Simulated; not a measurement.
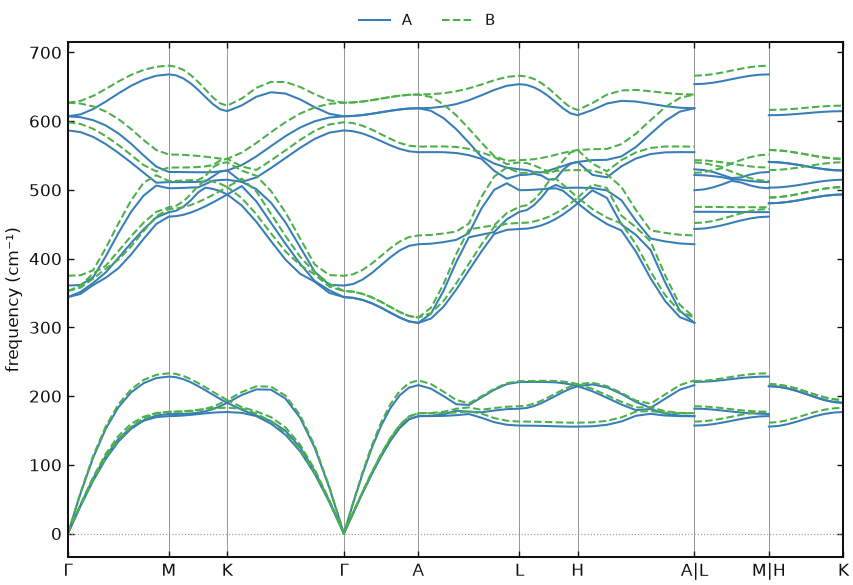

The figure compares two calculations of the phonon dispersion along Γ–M–K–Γ–A–L–H–A|L–M|H–K. The first is for YB₂, space group P6/mmm (No. 191).

The given structure:
```
Y B
1.0
     3.27040    0.00000    0.00000
    -1.63520    2.83225    0.00000
     0.00000    0.00000    3.83971
Y B
1 2
Direct
  0.00000 0.00000 0.00000
  0.33333 0.66667 0.50000
  0.66667 0.33333 0.50000
```

Calculation: harmonic phonon frequencies at points of high symmetry, interpolated from the force constants of a q mesh with the long-range term in polar insulators, imaginary frequencies are negative; plane waves with PAW datasets, Γ-centred k mesh. Level: PBE, no spin polarisation.

wave cutoff 420 eV; k mesh 12×12×12; occupations Fermi–Dirac; smearing width 0.15 eV; volume relative to the relaxed cell 0.98; phonon method linear response; q mesh 3×3×2.

In the second, the cell is expanded by 2.0 % in volume, to 12.10 Å³/atom.

**Which of A and B is the second calculation, and what did the change do?**

A. The highest frequency on the path falls from 680.6 to 667.9 cm⁻¹ (−1.9 %) and the lowest frequency at L falls from 162.8 to 157.0 cm⁻¹ (−3.6 %). The shift of the highest frequency on the path amounts to a Grüneisen parameter of 0.93.

For both, limits of the calculation: levels loosely converged; metal sensitive to the k mesh.

Run times: of two timed runs behind this (PBE phonon), the shorter took 3.7 min of wall time and the longer 3.8 min, on 2 threads of Intel Xeon Platinum 8259CL (Skylake/Cascade Lake). Launch command: `dft run input.yaml --threads 2 --pin off --max-ram 6144MiB --backend cpu --events-out ev --progress --plain --runs-dir out`. The hosts were shared with other jobs. The program was a development build.
